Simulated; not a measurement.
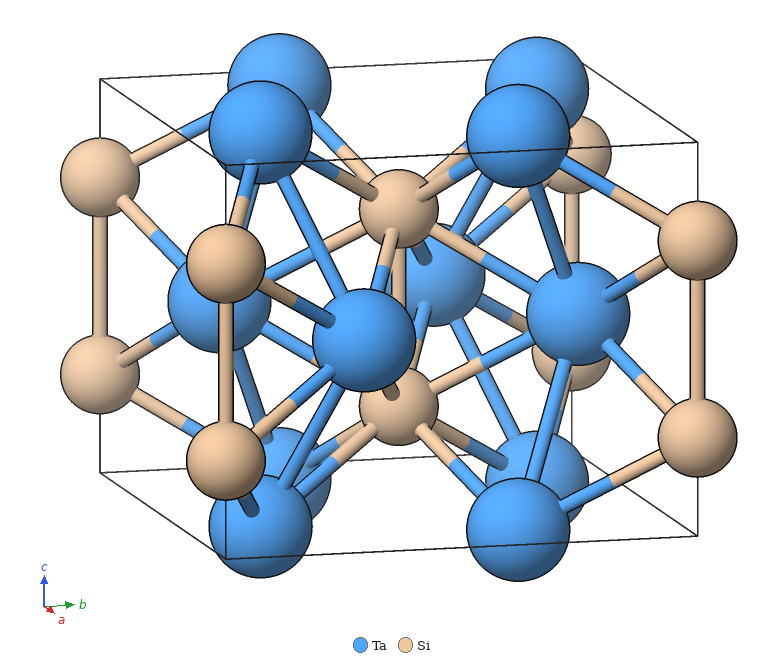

We look at a ball-and-stick model of the crystal slightly off an axis. The edges of the conventional unit cell are marked.

Ta2Si, space group I4/mcm (No. 140), a = 6.193 Å, b = 6.193 Å, c = 5.083 Å, α = 90.00°, β = 90.00°, γ = 90.00°. Provenance: a structure listed in the Materials Project. Earlier steps of the study may have refined or changed the cell and positions. An electronic-structure calculation with the program was run on it.

This one geometry was computed with an electronic-structure code (DFT, plane waves, PAW) at four levels of theory: r2SCAN, PBE, PBE with spin-orbit coupling and LDA.

### Which level gives the highest pressure at this volume, and what does that say about its equilibrium volume?

Highest: PBE (0.0 GPa) and PBE with spin-orbit coupling (-0.1 GPa), which points to the largest equilibrium volume. Lowest, with the smallest volume: LDA (-10.1 GPa). Levels within 0.5 GPa of each other can't be told apart.

### How does the band gap change with the level of theory?

All levels give a metal.

### Collect the results in a table.

| level | cutoff (eV) | k-mesh of the run's cell | gap (eV) | pressure (GPa) |
| --- | --- | --- | --- | --- |
| r2SCAN | 500 | 10×10×10 | metal | -3.2 |
| PBE | 420 | 10×10×10 | metal | 0.0 |
| PBE with spin-orbit coupling | 420 | 10×10×10 | metal | -0.1 |
| LDA | 420 | 10×10×10 | metal | -10.1 |

Gaps are taken on the k-mesh or band path of each run.

Wall-clock times with 6 atoms in the input: LDA single point, 2.4 min; PBE single point, 2.5 min; r2SCAN single point, 3.3 min; PBE single point with spin-orbit coupling, 4.2 min. They ran on one thread of Intel Xeon Platinum 8375C (Ice Lake). This isn't a like-for-like benchmark. The hosts were shared with other jobs. The program was a development build.
